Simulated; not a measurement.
Phonon calculation of Rh

The run: phonon calculation of Rh (P6₃/mmc, 2 atoms in the cell). Method and program: DFT LDA, scalar-relativistic, plane waves, PAW, no spin polarisation.

The structure derives from a Materials Project entry. It belongs to a series of runs on one base structure; here: zone-centre phonons at 35 GPa.

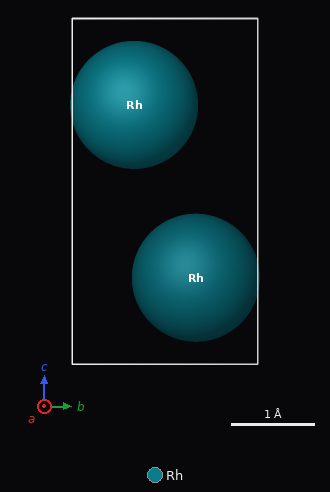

*The structure as given in the input (spheres-only view of the cell of the calculation, along the a axis).*

The input
```yaml
crystal:
  lattice:
    - [2.5908532347, 0.0, 0.0]
    - [-1.2954266174, 2.2437447187, 0.0]
    - [0.0, 0.0, 4.1862518594]
  atoms:
    - { symbol: Rh, position: [0.6666666667, 0.3333333333, 0.75] }
    - { symbol: Rh, position: [0.3333333333, 0.6666666667, 0.25] }
basis:
  ecutwfc: 420
kpoints:
  mp_grid: { grid: [18, 18, 10] }
hamiltonian:
  xc: lda
scf:
  occupations: { method: fermi_dirac, width: 0.15 }
output:
  eigenvalues: true
phonons:
  method: dfpt
  eigenvectors: true
```

Run on 1 thread of Intel Xeon (Granite Rapids), 32 GiB of memory available, shared host.

Launched with:
```bash
dft run input.yaml --threads 1 --pin off --max-ram 3072MiB --backend cpu --events-out ev --progress --plain --runs-dir out
```

The program's output
```
zone centre: on kpoints.mp_grid the ground state, and the responses unless they are solved on pairs of k-points, stand on 546 of the mesh's 3240 k-points, reduced under 4 symmetry operations, with k and −k counted as one. Each operation leaves every solved displacement unchanged or reverses it
Engine: dft, x86_64-unknown-linux-gnu
Pseudopotentials: kind: paw
Pseudopotential: Rh, paw, valence charge 17, recommended cutoff 420 eV (normal), Rh.paw
Functional definition: SPW92
  exchange = slater_x
  correlation = pw_c
Crystal: 2 atoms, lattice volume = 24.336 Å³
Basis set: ecut = 420 eV, 463 PW (Γ), exchange–correlation on 36×36×60 points (8 copies of the dense FFT grid, shifted against one another)
Bands: 21, of which v1, the nominal top of the filled ones, is band 17 counted from 1 (16 counted from 0)
Symmetry: 24 space group operations
k-points: 546 of 3240 (irreducible under 4 space group operations, time reversal used)
Non-local potential: Rh, projectors of the file, l = 0: 3, l = 1: 2, l = 2: 2, l = 3: 1
PAW form: soft (Blöchl's): semilocal exchange-correlation on the pseudo side does not see the compensation charge
PAW frozen core: Rh, regenerated for the run's functional, and the local potential with it (the file was generated under x = pbe(κ = 0.804, μ = 0.2195149727645171), c = pbe(β = 0.06672455060314922))
PAW one-centre angular grid: Rh, 590 points (default); XC on 64 Gauss nodes
Initial density: superposition of atomic densities (neutral atoms: chi_scale 0, normalization atom), corrected by the library's trained network
Initial wavefunctions: pseudopotential atomic-orbital guess
Functional: x = slater, c = lda
SCF iter   1: F=—  HF=-12557.103499 eV  |F-HF|=—  |Δ(HF+E_count)|=         —  Δρ=1.38e-2  dr2=1.82e-2  ethr=1.77e-3  ⟨swp⟩=4.9  Hψ=44785  notcnv=0
preconditioner: auto → none  [metal: Δε(μ)=0.003 eV  Ē_g=8.677 eV  σ=0.150 eV  W_gap=0.01  n_scr=8 (ndim 8)  ℏωp=31.9 eV  f_vac=0.000  D(μ)=2.61/eV (n_scr^D=34)  sad-step TF]
SCF iter   2: F=—  HF=-12557.100740 eV  |F-HF|=—  |Δ(HF+E_count)|=   2.76e-3  Δρ=7.34e-3  dr2=4.84e-3  ethr=5.34e-5  ⟨swp⟩=1.9  Hψ=19195  notcnv=0
SCF iter   3: F=—  HF=-12557.099468 eV  |F-HF|=—  |Δ(HF+E_count)|=   1.27e-3  Δρ=2.75e-4  dr2=6.09e-6  ethr=1.42e-5  ⟨swp⟩=2.0  Hψ=15876  notcnv=0
SCF iter   4: F=—  HF=-12557.099477 eV  |F-HF|=—  |Δ(HF+E_count)|=   8.90e-6  Δρ=6.65e-5  dr2=6.06e-7  ethr=1.79e-8  ⟨swp⟩=2.0  Hψ=21183  notcnv=0
SCF iter   5: F=—  HF=-12557.099477 eV  |F-HF|=—  |Δ(HF+E_count)|=   1.92e-7  Δρ=1.11e-5  dr2=6.19e-9  ethr=1.78e-9  ⟨swp⟩=2.0  Hψ=18496  notcnv=0
SCF iter   6: F=—  HF=-12557.099477 eV  |F-HF|=—  |Δ(HF+E_count)|=   1.34e-9  Δρ=6.68e-7  dr2=7.38e-11  ethr=1.82e-11  ⟨swp⟩=2.3  Hψ=18965  notcnv=0
SCF iter   7: F=-12557.099477 eV  HF=-12557.099477 eV  |F-HF|=1.82e-12  |Δ(HF+E_count)|=  1.46e-11  Δρ=1.80e-7  dr2=1.85e-12  ethr=1.00e-12  ⟨swp⟩=5.7  Hψ=52938  notcnv=0
SCF 1 converged in 7 iterations: F = -12557.099477 eV  dr2 = 1.85e-12
  greatest PAW one-centre occupation: 1.000 electrons in one spin orbital (limit 2), on the Rh atom at site 1 (counted from 0), in its partial waves of l = 0
```

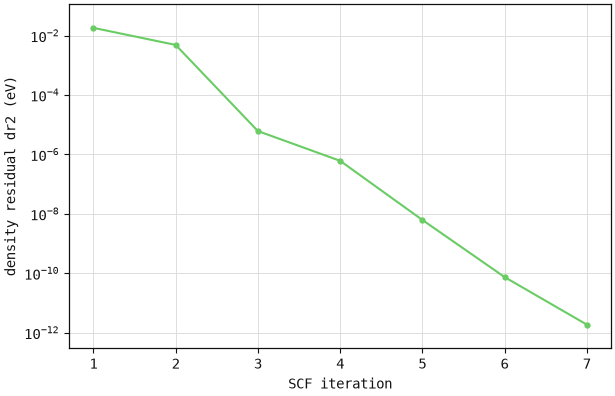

*Convergence of the self-consistent field: density residual dr2 against the SCF iteration.*

The residual falls at every step.

```
DFPT response loops at Γ: preconditioner auto → Kerker (q_TF=auto, 2.885 Å⁻¹) (partly filled bands, converged f_vac=0.000); β = 1.00, the filter's whole step (`scf.mixing.beta` (0.50) is not read by the response loops under this deck's `scf.mixing.preconditioner`; to damp them name `kerker` or `kerker_dos`, under which they read `scf.mixing.beta`, and type it under 1.00, their step now; both keys bind the ground state too); Broyden in place of MSR1
SCF converged after 7 iterations
Free energy (F): -12557.099477 eV
Harris-Foulkes:  -12557.099477 eV  (|F-HF|=1.82e-12)
Internal energy: -12556.903777 eV  (E = F + TS)
E sigma→0 (E₀):  -12557.001627 eV
Entropy (-TS):   -0.195700 eV (-97.850 meV/atom)
Fermi energy:    25.912693 eV
--- Per-component energies (eV) ---
  E_band       = -69.031081
  E_kinetic    = 1157.313873
  E_local      = -2838.297904  (includes V_loc(G=0)·N_el)
  E_nonlocal   = 721.416438
  E_hartree    = 1000.509160
  E_xc         = -445.218542
  E_vxc        = -561.556520  (∫ρ·V_xc dr)
  E_paw        = -6928.395683  (= ΣΔE_a)
  E_vpaw       = -548.926827  (= ΣTr[D̂ρ^β])
  E_aug_tail   = 0.001531  (compensation charges beyond the density's cutoff)
  E_ewald      = -5225.477616
  E_core_change = 1.244964  (= ΣΔE_core)
  E_smearing   = -0.195700  (= −TS)
  E_closure    = 0.000000  (closes the sum)
  Σ components = -12557.099477   (vs F -12557.099477, Δ=0.00e0)
--- Band table (eV; the first three rows and the last of 546) ---
  k-point 0: bands = ["-53.3050", "-53.1038", "-21.7932", "-20.8001", "-20.8001", "-20.6436", "-20.6399", "-20.6399", "16.8339", "18.5346", "22.1488", "22.2099", "22.2099", "22.8616", "22.8616", "23.5881", "23.5881", "26.0945", "26.0945", "26.4964", "35.7781"]
  k-point 1: bands = ["-53.3001", "-53.1089", "-21.7663", "-20.7962", "-20.7962", "-20.6731", "-20.6438", "-20.6438", "16.9504", "18.5724", "22.0986", "22.1542", "22.1542", "22.8021", "22.8021", "23.7285", "23.7285", "26.0871", "26.0928", "26.0928", "36.3026"]
  k-point 2: bands = ["-53.2860", "-53.1233", "-21.6879", "-20.7849", "-20.7849", "-20.7583", "-20.6553", "-20.6553", "17.2859", "18.6754", "21.9674", "22.0515", "22.0515", "22.6453", "22.6453", "24.0765", "24.0765", "25.0963", "26.0643", "26.0643", "37.6351"]
  k-point 545: bands = ["-53.0822", "-53.0822", "-21.5775", "-21.5775", "-21.1409", "-21.1409", "-20.8554", "-20.8554", "19.5354", "19.5354", "21.0462", "21.0462", "22.2552", "22.2552", "23.5408", "23.5408", "26.5772", "26.5772", "30.5509", "30.5509", "38.7332"]
--- Phonons (Γ-DFPT): 2 representative perturbations + reference, on 546 of 3240 k-points (Σ response iterations 6) ---
  k mesh reduced under 4 symmetry operations, with k and −k counted as one. Each operation leaves every solved displacement unchanged or reverses it
  ASR residual: 1.922e-4 → 0.000e0 eV/Å²; symmetrization residual: 1.080e-9 eV/Å²
  ASR residual per site (eV/Å²): 1.92e-4 1.92e-4
  Γ frequencies (cm⁻¹): 0.00 0.00 0.00 181.40 181.40 320.89
  non-analytic LO–TO correction: not included (Born effective charges unavailable; polar crystals: no LO–TO splitting at Γ)
```

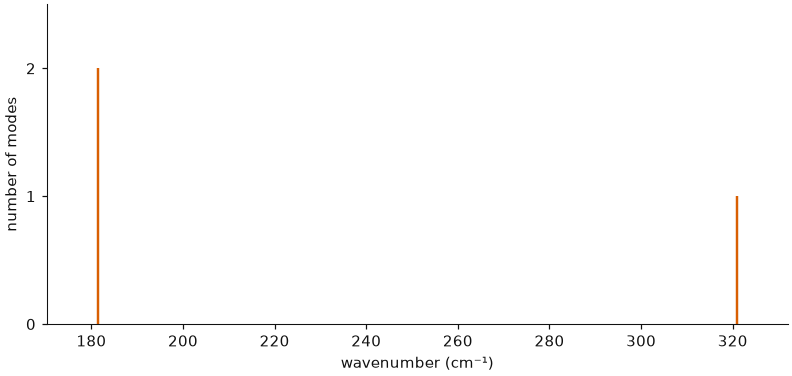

*Optical phonons at the zone centre (no LO–TO term); neighbouring modes closer than 3 cm⁻¹ are counted in one stick.*

3 modes from 181 to 321 cm⁻¹, none imaginary.

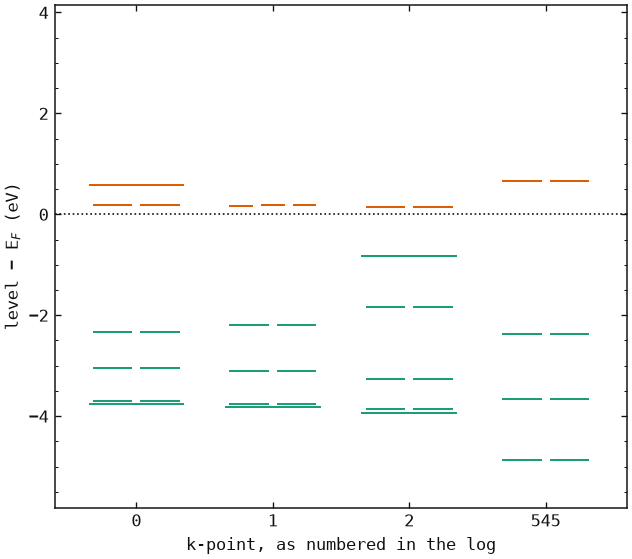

*Kohn–Sham levels near the Fermi level (dotted) at the few k-points that the log prints; levels within 0.02 eV of each other stand side by side.*

The system is metallic on the full mesh.

Key numbers

```csv
quantity,value
outcome,converged
space group (tolerance 0.01 Å),P6₃/mmc (194)
electrons treated,34
free energy,−12557.0995 eV
Fermi energy,25.913 eV
gap on the k-point mesh,none (metallic)
wall time,33 s
peak memory,1.1 GiB
```

Results for this metal are sensitive to the k-point mesh.
